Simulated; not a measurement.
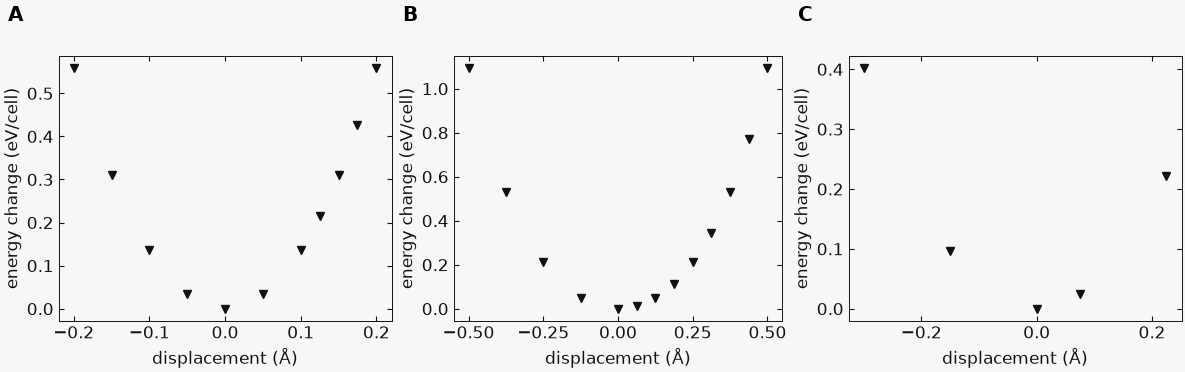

Each panel shows the energy change against displacement for one of these solids: InRh, Pm-3m (No. 221), 16.3 Å³/atom, moved element In, direction [-0.57735, -0.57735, -0.57735]; Ti₃O, P6_3/mcm (No. 193), 13.5 Å³/atom, moved element O, direction [0.40451, -0.70064, 0.58777]; TiSi, Cmmm (No. 65), 14.1 Å³/atom, moved element Si, direction [1.0, 0.0, 0.0].

Computed with an electronic-structure code: all atoms of one element of a crystal moved along a line, all else fixed, by plane-wave density functional theory with PAW datasets, free energies less that of the undisturbed cell, pressure positive in compression; scalar-relativistic. Level: PBEsol, no spin polarisation.

Question: Which panel belongs to which solid?

Answer: A is Ti₃O (energy change from 0.0000 eV/cell to 0.5591 eV/cell); B is InRh (energy change from 0.00 eV/cell to 1.09 eV/cell); C is TiSi (energy change from 0.0000 eV/cell to 0.4023 eV/cell).

For InRh, limits of the calculation: reference crystal is not relaxed.

For Ti₃O, limits of the calculation: no spin polarisation, a magnetic state may lie lower.

Run times: 21 of the runs behind this (PBEsol single point; inputs of 2 to 8 atoms) took 5.3 to 61 s of wall time each (median 33 s), on 1 to 2 threads of various AMD EPYC, Arm Neoverse and Intel Xeon processors. The hosts were shared, so the times are rough. The program was a development build.
